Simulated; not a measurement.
**SnO2: 5 runs along one coordinate**

System: SnO2 (3 atoms in the cell).
Method: DFT r2SCAN, scalar-relativistic, plane waves, PAW, no spin polarisation.

The 5 runs differ only in the geometry, by a strain of the cell at fixed fractional positions. Against run 3, the strain is εzz = η. The structure derives from a Materials Project entry.

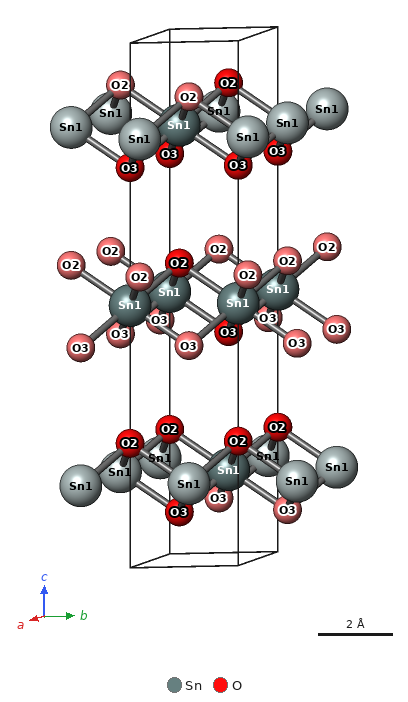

Figure 1. The structure of run 3 (ball-and-stick view of the cell 3 times as large as that of the calculation, set on its symmetry axes, seen slightly off an axis; neighbours outside the cell are drawn fainter; atoms are numbered from 1 in the order of the input). An atom can appear more than once, as a periodic image.

## Input of run 3
```yaml
crystal:
  lattice:
    - [1.4877256292, 0.8589387925, 4.800592584]
    - [-1.4877256292, 0.8589387925, 4.800592584]
    - [0.0, -1.717877585, 4.800592584]
  atoms:
    - { symbol: Sn, position: [0.5, 0.5, 0.5] }
    - { symbol: O, position: [0.23717, 0.23717, 0.23717] }
    - { symbol: O, position: [0.76283, 0.76283, 0.76283] }
basis:
  ecutwfc: 500
kpoints:
  mp_grid: { grid: [12, 12, 12] }
hamiltonian:
  xc: r2scan
scf:
  occupations: { method: gaussian, width: 0.05 }
output:
  forces: true
  stress: true
  eigenvalues: true
```

Command:
```bash
dft run input.yaml --threads 1 --pin off --max-ram 2560MiB --backend cpu --events-out ev --progress --plain --runs-dir out
```

Lattice vectors (Å) and fractional positions of run 3:
```
   1.487726    0.858939    4.800593
  -1.487726    0.858939    4.800593
   0.000000   -1.717878    4.800593
Sn  0.500000  0.500000  0.500000
O   0.237170  0.237170  0.237170
O   0.762830  0.762830  0.762830
```

Run 4 differs from it as follows:
```diff
-    - [1.4877256292, 0.8589387925, 4.800592584]
-    - [-1.4877256292, 0.8589387925, 4.800592584]
-    - [0.0, -1.717877585, 4.800592584]
+    - [1.4877256292, 0.8589387925, 4.9926162874]
+    - [-1.4877256292, 0.8589387925, 4.9926162874]
+    - [0.0, -1.717877585, 4.9926162874]
```

## Results, with one run withheld

| run | strain parameter η (%) | free energy per atom, from the lowest run given (meV) | pressure (GPa) | gap on the mesh (eV) |
| --- | --- | --- | --- | --- |
| 1 | −8.0000 | 172.79 | 55.29 | 4.55 |
| 2 | −4.0000 | 91.64 | 44.62 | 4.43 |
| 3 | 0.0000 | 37.12 | 35.47 | 4.30 |
| 4 | 4.0000 | ? | ? | ? |
| 5 | 8.0000 | 0.00 | 20.89 | 4.06 |

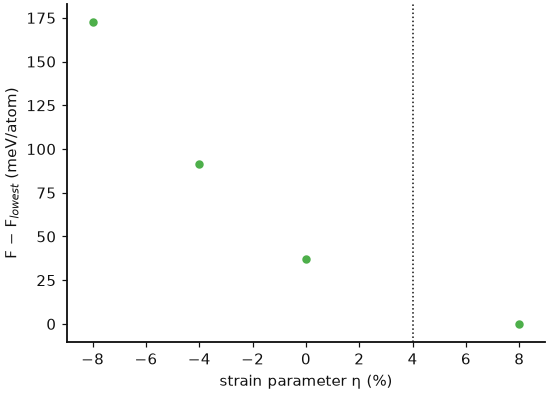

Figure 2. Free energy per atom of the runs given; the dotted line marks run 4.

Estimate the energy of run 4 from the others.

A quadratic polynomial in the coordinate, fitted to the 4 runs given, misses them by at most 0.58 meV per atom. With x = η + 1.0000, it reads F = 48.242 − 12.332 x + 0.77558 x² (meV per atom). At run 4 it gives 5.97 meV per atom, and the run itself gives 7.19. The fit has its minimum at η = 6.9502 %. The gap on the mesh goes, without turning, from 4.55 eV in run 1 to 4.06 eV in run 5; run 4 has 4.18 eV. These are gaps of this functional on this mesh, which can miss the band edges; they aren't the measured gap.

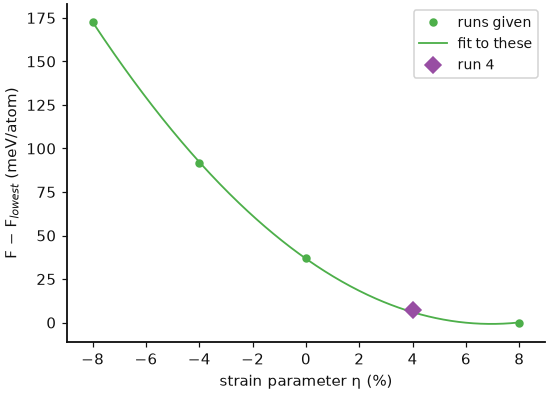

Figure 3. The fit and the withheld run.

## Output, shortened to warnings, some set-up lines, iterations and results (run 4)
```
Basis set: ecut = 500 eV, 1021 PW (Γ), FFT grids on a1−a3, a2−a3, a3, exchange–correlation on 96×96×160 points (64 copies of the dense FFT grid, shifted against one another)
Symmetry: 12 space group operations
k-points: 189 of 1728
Initial density: superposition of atomic densities (neutral atoms: chi_scale 0, normalization atom), corrected by the library's trained network
[...]
SCF iter   1: F=—  HF=-7174.900098 eV  |F-HF|=—  |Δ(HF+E_count)|=         —  Δρ=9.32e-3  dr2=2.90e-2  dr2_τ=1.76e-1  ethr=1.77e-3  ⟨swp⟩=6.1  Hψ=17417  notcnv=0
SCF iter   2: F=—  HF=-7174.976650 eV  |F-HF|=—  |Δ(HF+E_count)|=   7.66e-2  Δρ=5.42e-3  dr2=4.02e-3  dr2_τ=7.13e-4  ethr=1.11e-4  ⟨swp⟩=2.8  Hψ=7456  notcnv=0
SCF iter   3: F=—  HF=-7174.977070 eV  |F-HF|=—  |Δ(HF+E_count)|=   4.20e-4  Δρ=1.52e-3  dr2=6.83e-4  dr2_τ=7.77e-5  ethr=1.54e-5  ⟨swp⟩=3.0  Hψ=5466  notcnv=0
SCF iter   4: F=—  HF=-7174.977030 eV  |F-HF|=—  |Δ(HF+E_count)|=   4.02e-5  Δρ=4.80e-4  dr2=6.97e-5  dr2_τ=7.92e-6  ethr=2.63e-6  ⟨swp⟩=2.0  Hψ=4555  notcnv=0
SCF iter   5: F=—  HF=-7174.977011 eV  |F-HF|=—  |Δ(HF+E_count)|=   1.87e-5  Δρ=8.41e-5  dr2=7.50e-7  dr2_τ=1.56e-7  ethr=2.68e-7  ⟨swp⟩=2.1  Hψ=4264  notcnv=0
SCF iter   6: F=-7174.977011 eV  HF=-7174.977012 eV  |F-HF|=4.18e-8  |Δ(HF+E_count)|=   4.65e-7  Δρ=1.49e-5  dr2=8.03e-8  dr2_τ=2.67e-9  ethr=3.85e-10  ⟨swp⟩=7.9  Hψ=17010  …
SCF 1 converged in 6 iterations: F = -7174.977011 eV  dr2 = 8.03e-8
SCF converged after 6 iterations
Free energy (F): -7174.977011 eV
Harris-Foulkes:  -7174.977012 eV  (|F-HF|=4.18e-8)
Internal energy: -7174.977011 eV  (E = F + TS)
E sigma→0 (E₀):  -7174.977011 eV
Fermi energy:    9.037465 eV
--- Per-component energies (eV) ---
  E_band       = -119.139628
  E_kinetic    = 550.019657
  E_local      = -2081.728337  (includes V_loc(G=0)·N_el)
  E_nonlocal   = 66.226772
  E_hartree    = 1049.996775
  E_xc         = -520.696842
  E_vxc        = -315.461733  (∫ρ·V_xc dr)
  E_paw        = -4492.976151  (= ΣΔE_a)
  E_vpaw       = -458.280775  (= ΣTr[D̂ρ^β])
  E_aug_tail   = 0.002051  (compensation charges beyond the density's cutoff)
  E_vtau       = 20.096653  (kinetic-family band-sum trace: ∫τ·v_τ [+ j·A + Jᵃ·Aᵃ] dr)
  E_ewald      = -1746.492373
  E_core_change = 0.671438  (= ΣΔE_core)
  E_smearing   = -0.000000  (= −TS)
  E_closure    = 0.000000  (closes the sum)
  Σ components = -7174.977011   (vs F -7174.977011, Δ=0.00e0)
--- Forces (eV/Å), atoms counted from 1 ---
  atom   1  Sn     0.00000000    -0.00000000    -0.00000000
  atom   2  O     -0.00000000    -0.00000000     0.74235414
  atom   3  O      0.00000000     0.00000000    -0.74235414
  max |Σ_I F_I| component: 1.11e-16 eV/Å
--- Stress (GPa, compression-positive) ---
       38.457551       0.000000       0.000000
        0.000000      38.457551      -0.000000
        0.000000      -0.000000       5.965551
  P = ⅓ Tr σ = 27.6269 GPa (276.269 kbar)
```

Cost: 5 timed runs behind this (r2SCAN single point; inputs of 3 atoms) took 9.6 to 10 s of wall time each (median 9.9 s), on one thread of Intel Xeon at 2.7 GHz. The hosts were shared, so the times are rough. The program was a development build.
